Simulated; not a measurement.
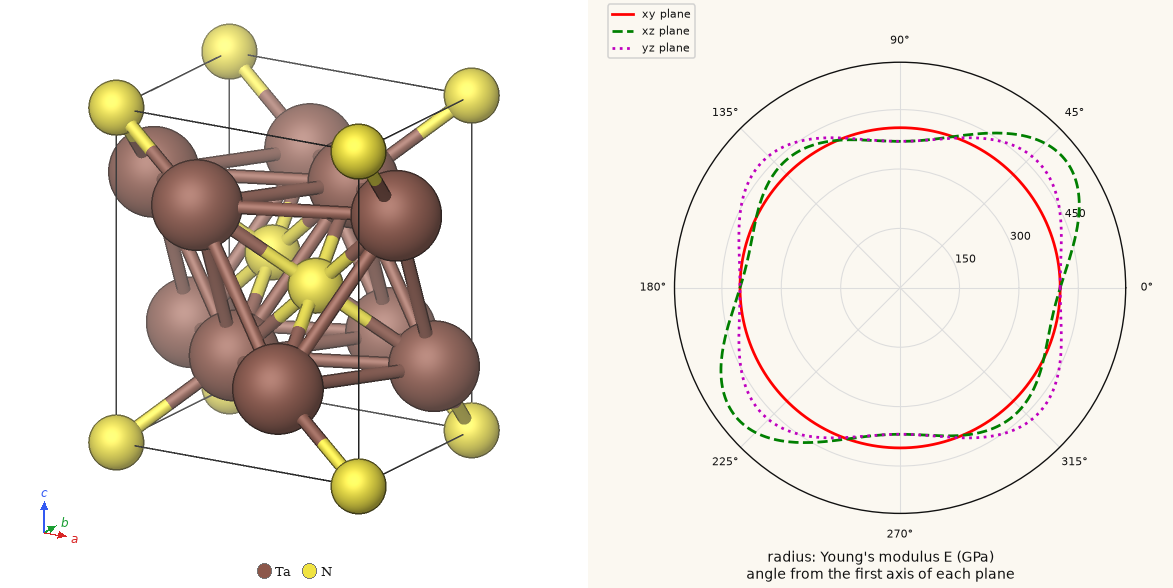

**Figure.** Young's modulus as a function of direction in the xy, xz and yz planes for Ta₂N, space group P-31m (No. 162). The cell is drawn beside the plot.

Over all directions E runs from 370 to 527 GPa, a ratio of 1.43. E is 404 GPa along x, 404 GPa along y and 370 GPa along z, and 433 GPa along the body diagonal x + y + z. The Hill averages are K = 319 GPa and G = 173 GPa with the ions clamped, Poisson's ratio 0.27; K/G = 1.84.

Computed with an electronic-structure code: elastic stress-strain coefficients at zero temperature from small strains of the given cell, Voigt order xx yy zz yz xz xy, Cartesian axes of the cell vectors; plane waves with PAW datasets, Γ-centred k mesh. Level: LDA, no spin polarisation.

| setting | value |
| --- | --- |
| wave cutoff | 420 eV |
| k mesh | 12×12×8 |
| occupations | Fermi–Dirac |
| smearing width | 0.15 eV |
| ions | clamped |
| strain amplitude | 0.005 |

Starting cell:
```yaml
crystal:
  lattice:
    - [5.22894, 0.00000, 0.00000]
    - [-2.61447, 4.52840, 0.00000]
    - [0.00000, 0.00000, 4.88593]
  atoms:
    - { symbol: Ta, position: [0.66700, 0.66700, 0.75258] }
    - { symbol: Ta, position: [0.00000, 0.33300, 0.75258] }
    - { symbol: Ta, position: [0.33300, 0.00000, 0.75258] }
    - { symbol: Ta, position: [0.33300, 0.33300, 0.24742] }
    - { symbol: Ta, position: [0.00000, 0.66700, 0.24742] }
    - { symbol: Ta, position: [0.66700, 0.00000, 0.24742] }
    - { symbol: N, position: [0.66667, 0.33333, 0.50000] }
    - { symbol: N, position: [0.33333, 0.66667, 0.50000] }
    - { symbol: N, position: [0.00000, 0.00000, 0.00000] }
```

Limits of the calculation: metal sensitive to the k mesh; no spin polarisation, a magnetic state may lie lower.

The LDA elastic-constant run behind this (9 atoms in its input) took 8.8 min of wall time on 2 threads of Intel Xeon Platinum 8488C (Sapphire Rapids), with a peak memory of 2.8 GiB. Launch command: `dft run input.yaml --threads 2 --pin off --max-ram 6144MiB --backend cpu --events-out ev --progress --plain --runs-dir out`. The host was shared, and the program was a development build.
